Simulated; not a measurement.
# Calculations on Li2O

**1. Scan**

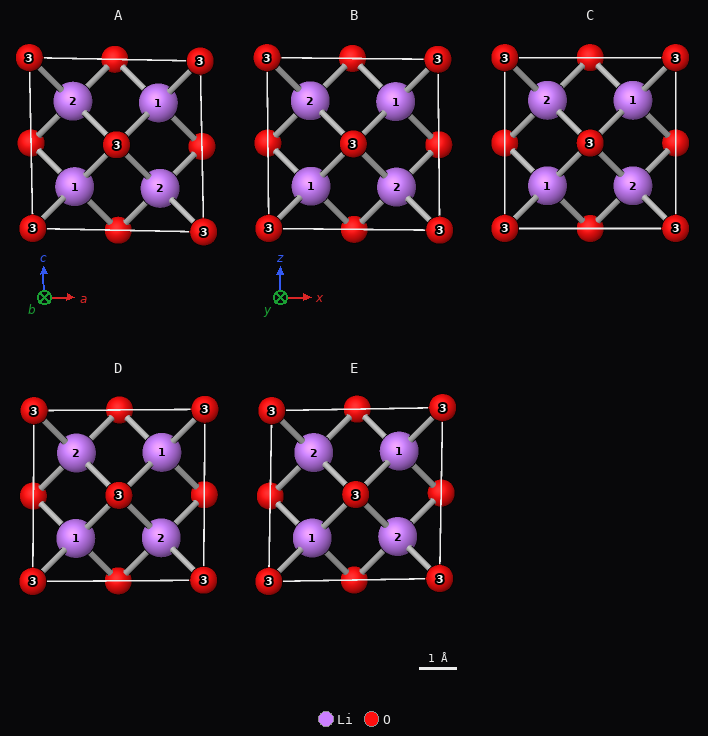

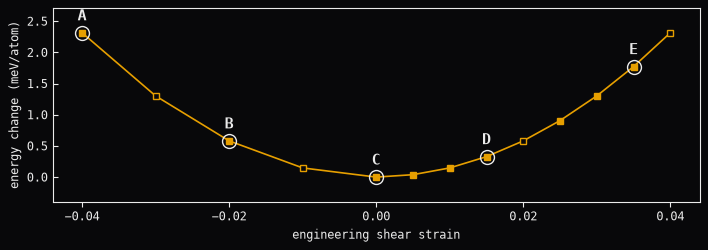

A scan of solid Li2O (Fm-3m): the cell is strained in shear in the xz plane, with the atoms kept at their fractional coordinates. x, y and z are the Cartesian axes of the input. The lettered frames are marked on the plot. Hollow markers are points alike by symmetry, not computed again. Style: ball-and-stick. Shown: the conventional cell (4 times the calculation's cell), along the b axis. Lengths and directions refer to the drawn axes.

These are results of DFT r2SCAN, scalar-relativistic, plane waves, PAW, not measurements. Settings: plane-wave cutoff 500 eV; k-point mesh 8 × 8 × 8; occupations gaussian; smearing width 0.05 eV; no spin polarisation. Energies (free energies at the smearing named) are counted from the cell as listed in its source, which wasn't relaxed.

### What does the scan show?

The lowest computed point lies at the strain 0.00 (0.00 meV/atom). The unrelaxed reference is under a pressure of −2.5 GPa. The distortion takes the space group from Fm-3m to Immm. At the strain −0.04 the cell of the drawing goes a 4.619 → 4.620 Å, c 4.619 → 4.620 Å, β 90.0° → 92.3°.

**2. Energy map**

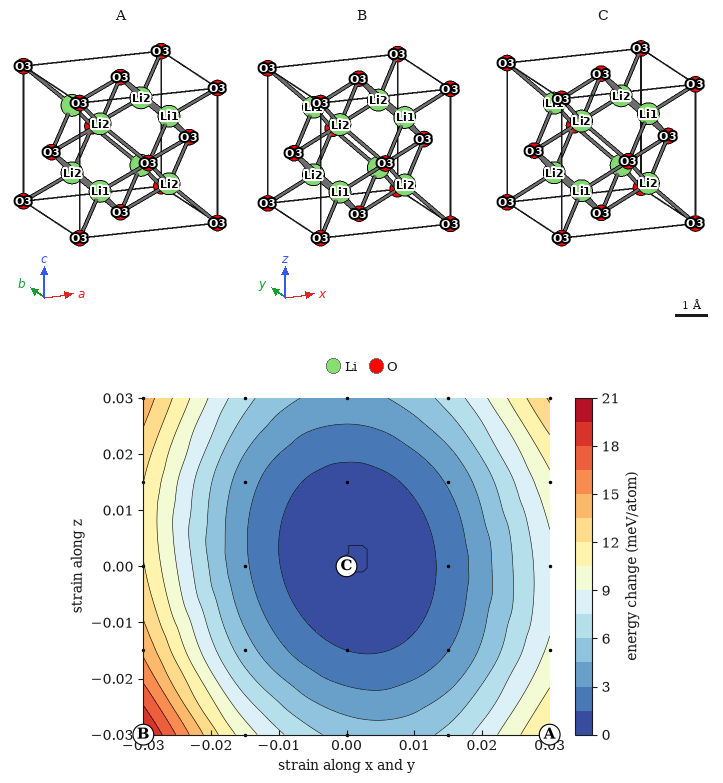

Solid Li2O (Fm-3m): the cell is strained equally along x and y and separately along z, with the atoms kept at their fractional coordinates. x, y and z are the Cartesian axes of the input. The map is interpolated between the computed points (dots). The lettered frames are marked on it. The picture is a ball-and-stick view of the conventional cell (4 times the calculation's cell), seen slightly off an axis. Lengths and directions refer to the drawn axes.

Level of theory: DFT PBE, scalar-relativistic, plane waves, PAW. Settings: plane-wave cutoff 420 eV; k-point mesh 8 × 8 × 8; occupations gaussian; smearing width 0.05 eV; no spin polarisation. Energies (free energies at the smearing named) are counted from the cell as listed in its source, which wasn't relaxed.

### What does the map show?

In pairs of (strain along x and y; strain along z): the lowest computed point lies at (0.000, 0.000) (0.0 meV/atom), the highest at (−0.030, −0.030) (20.0 meV/atom). The valley is tilted: raising the in-plane strain is made harder by raising the strain along z. Over the ranges scanned the energy rises more along the first axis, the in-plane strain. The pressure runs from −5.7 GPa at (0.030, 0.030) to 9.2 GPa at (−0.030, −0.030). The frames lie at A (0.030, −0.030): 12.3 meV/atom, B (−0.030, −0.030): 20.0 meV/atom, C (0.000, 0.000): 0.0 meV/atom.

**3. Energy map**

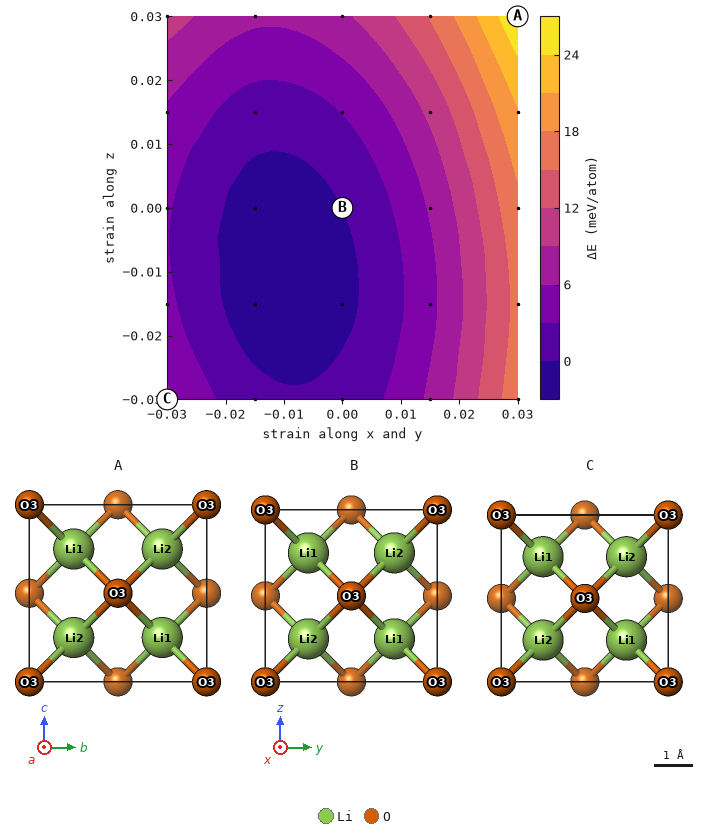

A scan of a crystal of Li2O (Fm-3m): the cell is strained equally along x and y and separately along z, with the atoms kept at their fractional coordinates. x, y and z are the Cartesian axes of the input. The map is interpolated between the computed points (dots). The lettered frames are marked on it. The picture is a ball-and-stick view of the conventional cell (4 times the calculation's cell), seen along the a axis. Lengths and directions refer to the drawn axes.

Level of theory: DFT r2SCAN, scalar-relativistic, plane waves, PAW. (plane-wave cutoff 500 eV; k-point mesh 8 × 8 × 8; occupations gaussian; smearing width 0.05 eV; no spin polarisation). Energies (free energies at the smearing named) are counted from the cell as listed in its source, which wasn't relaxed.

**Describe the energy landscape.**

In pairs of (strain along x and y; strain along z): the lowest computed point lies at (−0.015, −0.015) (−1.4 meV/atom), the highest at (0.030, 0.030) (26.5 meV/atom). The valley is tilted: raising the in-plane strain is made harder by raising the strain along z. Over the ranges scanned the energy rises more along the first axis, the in-plane strain. The pressure runs from −8.2 GPa at (0.030, 0.030) to 6.0 GPa at (−0.030, −0.030). The frames lie at A (0.030, 0.030): 26.5 meV/atom, B (0.000, 0.000): 0.0 meV/atom, C (−0.030, −0.030): 6.5 meV/atom.

The computed points:

Rows: strain along x and y; columns: strain along z; values in meV/atom.

```tsv
	−0.030	−0.015	0.000	0.015	0.030
−0.030	6.5	3.5	3.2	5.5	10.2
−0.015	0.9	−1.4	−1.2	1.5	6.6
0.000	1.1	−0.7	0.0	3.1	8.4
0.015	6.5	5.2	6.3	9.6	15.2
0.030	16.8	15.9	17.2	20.8	26.5
```

Wall-clock times with 3 atoms in the input, where recorded: PBE single point (25 runs), 0.71 to 1.9 s each; r2SCAN single point (33 runs), 1.4 to 4.2 s each. They ran on one thread of Arm Neoverse V1. Launch command: `dft run input.yaml --threads 1 --pin off --max-ram 2560MiB --backend cpu --events-out ev --progress --plain --runs-dir out`. This isn't a like-for-like benchmark. The hosts were shared, so the times are rough. The program was a development build.
